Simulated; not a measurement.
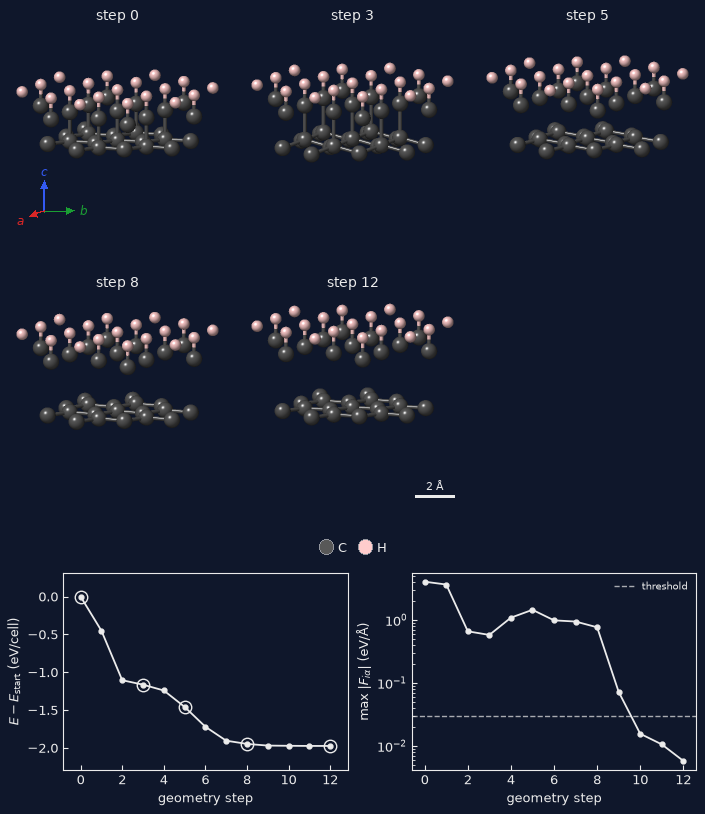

Frames of a constrained relaxation of a slab of composition HC9 (cut from the P6_3/mmc phase), marked on the history of the run. The picture is a ball-and-stick view of the atoms within 5.0 Å of the atom that moves most (axes of the 2 × 3 repeat of the cell, outlined in the plane, without the vacuum), seen slightly off an axis.

Case: CH put at a top C site. The slab is the (0 0 1) face of C with CH on it. 4 atoms are held fixed.

Theory: DFT PBE+D3(BJ), scalar-relativistic, plane waves, PAW.

Input
```yaml
crystal:
  lattice:
    - [2.4649796696, 0.0, 0.0]
    - [-1.2324898348, 2.1347350137, 0.0]
    - [0.0, 0.0, 30.2076501055]
  atoms:
    - { symbol: C, position: [0.0, 0.0, 0.2813856823] }
    - { symbol: C, position: [0.6666666667, 0.3333333333, 0.2813856745] }
    - { symbol: C, position: [0.0, 0.0, 0.3929208932] }
    - { symbol: C, position: [0.3333333333, 0.6666666667, 0.3929208853] }
    - { symbol: C, position: [0.0, 0.0, 0.504456104] }
    - { symbol: C, position: [0.6666666667, 0.3333333333, 0.5044560961] }
    - { symbol: C, position: [0.0, 0.0, 0.6159913148] }
    - { symbol: C, position: [0.3333333333, 0.6666666667, 0.615991307] }
    - { symbol: C, position: [0.0, 0.0, 0.6663096943] }
    - { symbol: H, position: [0.0, 0.0, 0.702724311] }
basis:
  ecutwfc: 420
kpoints:
  mp_grid: { grid: [12, 12, 1] }
hamiltonian:
  xc: pbe
  dispersion: d3bj
scf:
  occupations: { method: gaussian, width: 0.1 }
output:
  forces: true
  eigenvalues: true
  write_density: true
  write_potential: true
  elf: true
  volumetric_format: npy
relax:
  adjacent_minimum: "off"
  f_tol: 0.03
  max_steps: 70
  constraints: [{ sites: [0, 1, 2, 3] }]
efield:
  axis: 3
  dipole_correction: true
  ramp_width: 0.04
```

Launched with:
```bash
dft run input.yaml --threads 2 --pin off --max-ram 5120MiB --backend cpu --events-out ev --progress --plain --runs-dir out
```

Question: Describe the path.

Answer: After 12 geometry steps the energy has fallen by 1.973 eV per cell of the calculation. The largest force component goes from 4.1 to 0.0058 eV/Å. The largest move is that of H10, 1.70 Å along the normal (+c). By element the largest moves are H 1.70 Å, C 1.68 Å. The lattice vectors keep their values. Among the contacts that change: C7–C9 1.520 → 3.199 Å, C8–C9 2.082 → 3.503 Å, C9–H10 1.100 → 1.123 Å. Near contacts open, among them: C7–C9 (1.52 → 3.20 Å). The run took 57 s on 2 threads of AMD EPYC 7R43 64-Core Processor (Zen 3), with other jobs on the host, peak memory 0.45 GiB. From step 0 to 3: C and H atoms move most (0.35 Å), energy −1.163 eV per cell of the calculation. From step 3 to 5: C and H atoms move most (0.39 Å), energy −0.293 eV per cell of the calculation. From step 5 to 8: C and H atoms move most (0.55 Å), energy −0.489 eV per cell of the calculation. From step 8 to 12: H10 moves most (0.42 Å), energy −26.8 meV per cell of the calculation.

```json
{"step": "0", "E − E(0), meV/atom": "0.00", "largest force component, eV/Å": "4.0698"}
{"step": "1", "E − E(0), meV/atom": "-45.03", "largest force component, eV/Å": "3.6702"}
{"step": "2", "E − E(0), meV/atom": "-110.42", "largest force component, eV/Å": "0.6635"}
{"step": "3", "E − E(0), meV/atom": "-116.33", "largest force component, eV/Å": "0.5814"}
{"step": "4", "E − E(0), meV/atom": "-124.01", "largest force component, eV/Å": "1.0931"}
{"step": "5", "E − E(0), meV/atom": "-145.66", "largest force component, eV/Å": "1.4563"}
{"step": "6", "E − E(0), meV/atom": "-171.91", "largest force component, eV/Å": "0.9910"}
{"step": "7", "E − E(0), meV/atom": "-190.34", "largest force component, eV/Å": "0.9485"}
{"step": "8", "E − E(0), meV/atom": "-194.60", "largest force component, eV/Å": "0.7690"}
{"step": "9", "E − E(0), meV/atom": "-196.81", "largest force component, eV/Å": "0.0725"}
{"step": "10", "E − E(0), meV/atom": "-197.09", "largest force component, eV/Å": "0.0157"}
{"step": "11", "E − E(0), meV/atom": "-197.27", "largest force component, eV/Å": "0.0106"}
{"step": "12", "E − E(0), meV/atom": "-197.28", "largest force component, eV/Å": "0.0058"}
```

Limits of the set-up: the periodic images lie only 2.5 Å apart, so the values are limited by the cell's size.
